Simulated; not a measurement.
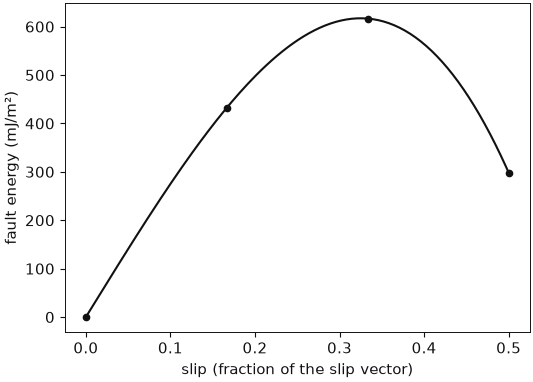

The plot gives the computed fault energy against slip for Ge, space group Fmmm (No. 69).

Structure:
```xyz
8
Lattice="-2.6121 -2.8511 0.0000 2.6121 -2.8511 0.0000 0.0000 0.0000 9.8734" Properties=species:S:1:pos:R:3 pbc="T T T"
Ge    0.0000    0.0000    3.8325
Ge    0.0000   -2.8511    8.7692
Ge    0.0000    0.0000    8.2495
Ge    0.0000   -2.8511    3.3128
Ge    0.0000   -1.2959    1.1043
Ge    0.0000   -4.1470    6.0410
Ge    0.0000   -4.4063    1.1043
Ge    0.0000   -1.5552    6.0410
```

How it was computed, with an electronic-structure code: rigid slide of a crystal across a plane by tilting cell vector c, one fault a cell, unrelaxed, by plane-wave density functional theory with PAW datasets, free energies less that of the undisturbed cell; scalar-relativistic. Level: PBEsol, no spin polarisation.

wave cutoff 420 eV; k mesh 12×12×5; occupations Gaussian; smearing width 0.15 eV; k shift (0, 0, 0) (mesh steps); start relaxed; height of the cut 0 (fraction of cell vector c); slip vector (1, 1) (multiples of cell vectors a and b).

From this curve and the settings, what does the calculation give for the shear traction at the same points?

The shear traction goes from 0.00 GPa at slip 0.0000 to −0.07 GPa at 0.5000, not monotonically, with a high of 6.77 GPa at 0.1667 and a low of −3.63 GPa at 0.3333.

| slip (fraction of the slip vector) | shear traction (GPa) |
| --- | --- |
| 0.0000 | 0.00 |
| 0.1667 | 6.77 |
| 0.3333 | −3.63 |
| 0.5000 | −0.07 |

Run times: 4 of the runs behind this (PBEsol single point; inputs of 8 atoms) needed 28 s to 2 min of wall time each, on 2 threads of Arm Neoverse V2. Launch command: `dft run input.yaml --threads 2 --pin off --max-ram 5120MiB --backend cpu --events-out ev --progress --plain --runs-dir out`. The hosts were shared with other jobs. The program was a development build.
